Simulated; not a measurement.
Consider Ni₂Ge.

Space group P6_3/mmc; the calculation finds a residual pressure of about 8 GPa at this fixed cell; computed without spin polarisation. The cell comes from a database of computed structures, not from a measurement.

Input

```
crystal:
  lattice:
    - [3.9798102787, 0.0, 0.0]
    - [-1.9899051393, 3.4466168036, 0.0]
    - [0.0, 0.0, 5.02387811]
  atoms:
    - { symbol: Ni, position: [0.66666667, 0.33333333, 0.25] }
    - { symbol: Ni, position: [0.33333333, 0.66666667, 0.75] }
    - { symbol: Ni, position: [0.0, 0.0, 0.0] }
    - { symbol: Ni, position: [0.0, 0.0, 0.5] }
    - { symbol: Ge, position: [0.66666667, 0.33333333, 0.75] }
    - { symbol: Ge, position: [0.33333333, 0.66666667, 0.25] }
basis:
  ecutwfc: 420
  fft_grid_basis: typed
kpoints:
  mp_grid: { grid: [12, 12, 8] }
hamiltonian:
  xc: pbe
scf:
  occupations: { method: gaussian, width: 0.05 }
output:
  forces: true
  stress: true
  eigenvalues: true
  bader: true
  write_density: true
  volumetric_format: npy
  elf: true
```

Command:

```sh
dft run input.yaml --threads 2 --pin off --max-ram 4096MiB --backend cpu --events-out ev --progress --plain --runs-dir out
```

The picture shows the conventional cell (a = 3.98 Å, b = 3.98 Å, c = 5.02 Å, α = 90.00°, β = 90.00°, γ = 120.00°).

The calculation used DFT PBE, scalar-relativistic, plane waves, PAW.

How does the converged density differ from a superposition of free atoms?

Ge–Ni (2.30 Å): Δρ is +0.06 e/Å³ at the midpoint.
- Ni–Ni (2.51 Å): Δρ is about zero at the midpoint.
- Over the whole cell, outside the masked cores, the largest gain, 0.07 e/Å³, lies 1.0 Å from a nickel nucleus and 1.3 Å from a germanium one, and the largest loss lies at the edge of the masked core of Ge.
- The rearranged charge, half the integral of |Δρ|, is about 0.11 e an atom.
- Bader charges: Ni −0.21 to +0.01 and Ge +0.21 e. Among metals such charges hang on how the charge between the atoms is shared out.

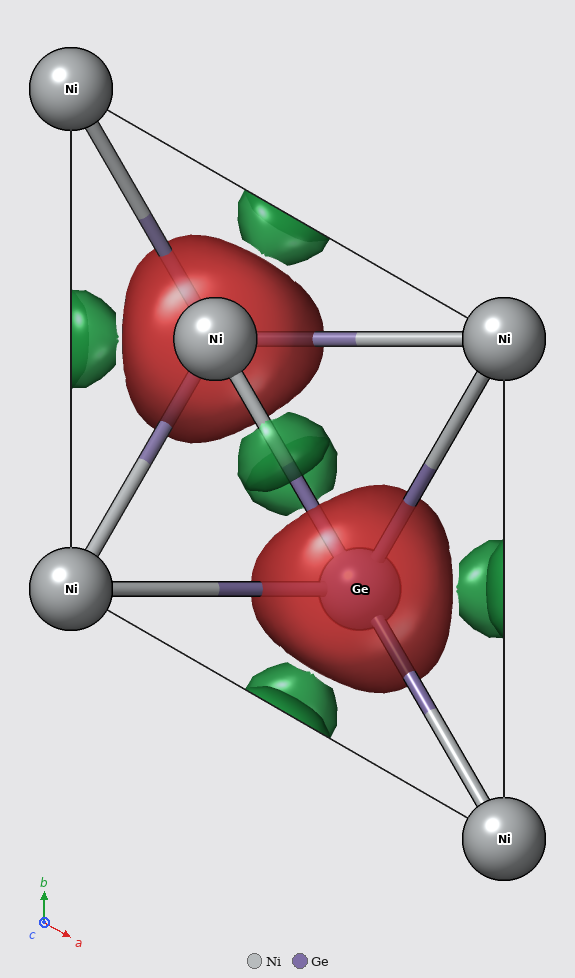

Computed deformation density: green surfaces at +0.04 and red ones at −0.04 e/Å³, in the conventional cell seen along the c axis (the regions close to the nuclei are left out).

Cores are masked to 0.8 Å (Ni) and 0.8 Å (Ge).

The plotted fields are those of the smooth pseudo-waves, so they aren't physical inside the PAW spheres.

Cost of the run: 37 s on 2 threads of Arm Neoverse V2 (shared host), peak memory 0.55 GiB.
